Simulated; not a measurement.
Input of the run:

```yaml
crystal:
  lattice:
    - [4.6332671542, 0.0, 0.0]
    - [-2.3166335771, 4.012527058, 0.0]
    - [0.0, 0.0, 7.60243218]
  atoms:
    - { symbol: Te, position: [0.6666666667, 0.3333333333, 0.87463544] }
    - { symbol: Te, position: [0.3333333333, 0.6666666667, 0.37463544] }
    - { symbol: Cd, position: [0.6666666667, 0.3333333333, 0.50036456] }
    - { symbol: Cd, position: [0.3333333333, 0.6666666667, 0.00036456] }
kpoints:
  mp_grid: { grid: [7, 7, 4] }
  band_path:
    path:
      - [0.0, 0.0, 0.0]
      - [0.5, 0.0, 0.0]
      - [0.3333333333, 0.3333333333, 0.0]
      - [0.0, 0.0, 0.0]
      - [0.0, 0.0, 0.5]
      - [0.5, 0.0, 0.5]
      - [0.3333333333, 0.3333333333, 0.5]
      - [0.0, 0.0, 0.5]
    npoints: 6
scf:
  occupations: { method: fermi_dirac, width: 0.05 }
hamiltonian:
  xc: r2scan
  pseudopotentials: { kind: all_electron, lapw: { basis_error: 0.002 } }
output:
  forces: true
  stress: true
  eigenvalues: true
```

System: wurtzite CdTe, space group P6_3mc, 4 atoms in the cell.

Computed with an electronic-structure code: r2SCAN, all-electron LAPW, no spin polarisation, no spin-orbit coupling, 7×7×4 k mesh, Fermi-Dirac smearing of 0.05 eV.

Predict the main features of the band structure. The path is Γ–M–K–Γ–A–L–H–A.

The material is gapped. The gap along this path is 1.21 eV and direct: both edges lie at Γ. Two bands meet at the valence-band top at Γ: it is doubly degenerate (spin aside). The next level lies only 0.07 eV lower. The top valence band spans 1.7 eV and the lowest conduction band 2.6 eV. The direct gaps are 3.93 eV at L, 2.83 eV at A and 3.54 eV at M.

Spin-orbit coupling is left out, which matters for Te. LDA, GGA and most meta-GGA functionals understate gaps. The usual form of CdTe is zincblende.

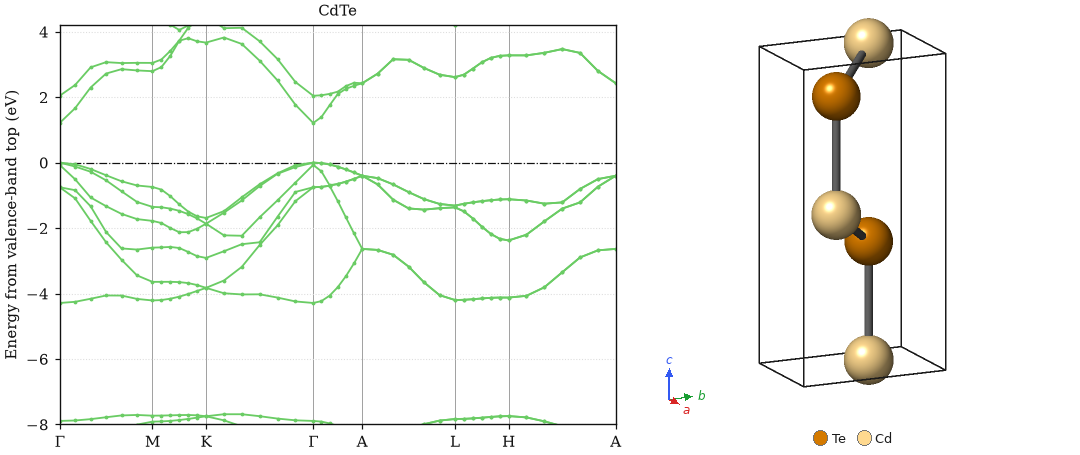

Band structure, beside the structure. Energies are counted from the top of the valence band. The path runs straight from each named point to the next. The path has few k points, so lines between them are rough.

Time and hardware: the r2SCAN band structure behind this (4 atoms in its input) took 35 s on 2 threads of Intel Xeon Platinum 8375C (Ice Lake), with a peak memory of 0.65 GiB. Launch command: `dft run input.yaml --threads 2 --pin off --max-ram 8192MiB --backend cpu --events-out ev --progress --plain --runs-dir out`. The host was shared, and the program was a development build.
